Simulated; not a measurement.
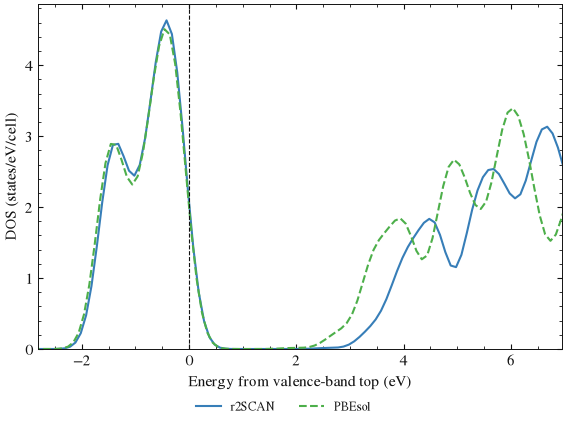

Total densities of states of antifluorite-type Na₂Te, space group Fm-3m (No. 225), 3 atoms in the primitive cell (cubic a = 7.314 Å), by two methods on the same cell. The DOS curves are built from the levels of the k mesh with Gaussians 0.55 eV wide, which also blur the band edges; ripples of that width can come from the mesh. Each is counted from its own valence-band top.

What changes from one method to the other?

r2SCAN gives a gap of 2.63 eV and PBEsol gives a gap of 1.95 eV.

Settings. r2SCAN: built-in PAW, no spin polarisation, no spin-orbit coupling, 6×6×6 k mesh, 500 eV cutoff, Fermi-Dirac smearing of 0.05 eV. PBEsol: built-in PAW, no spin polarisation, no spin-orbit coupling, 6×6×6 k mesh, 420 eV cutoff, Fermi-Dirac smearing of 0.05 eV.

Gaps are the smallest over all k points computed. Spin-orbit coupling is left out, which matters for Te. The PAW data sets were made with another functional. LDA, GGA and most meta-GGA functionals understate gaps.

Wall-clock times with 3 atoms in the input: PBEsol band structure, 4.7 s; r2SCAN band structure, 9.2 s. They ran on 2 threads of Arm Neoverse V1. This isn't a like-for-like benchmark. The hosts were shared, and the program was a development build.
